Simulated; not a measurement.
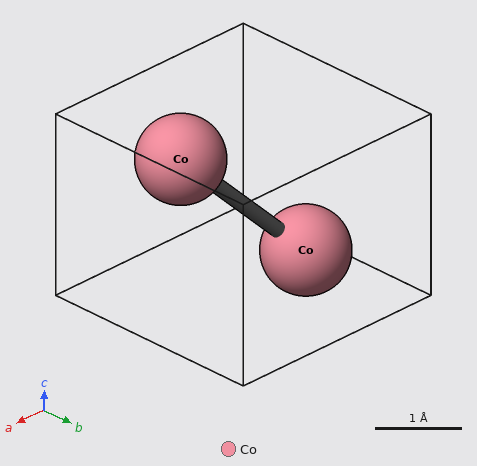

Ball-and-stick drawing of the structure, looking along [111]. The conventional unit cell is outlined; an atom on or near a face, edge or corner is repeated at each equivalent position.

Edges and angles: a = 2.532 Å, b = 2.532 Å, c = 3.868 Å, α = 90.00°, β = 90.00°, γ = 120.00°.

Q: Determine the atoms per cell.

A: 2 (cobalt), counting shared atoms by their share.

Q: In how many dimensions do the bonds extend?

A: The bonds build a three-dimensional framework.

The initial geometry was a structure based on an entry of the Materials Project. The cell was then strained or its atoms displaced on purpose. It was set up as input for a calculation with the program.

Time and hardware: the PBE cell relaxation behind this (2 atoms in its input) lasted 0.02 s of wall time on 8 threads of Intel Xeon Gold 6455B (Sapphire Rapids). The host was shared, so the time is rough. The program was a development build.
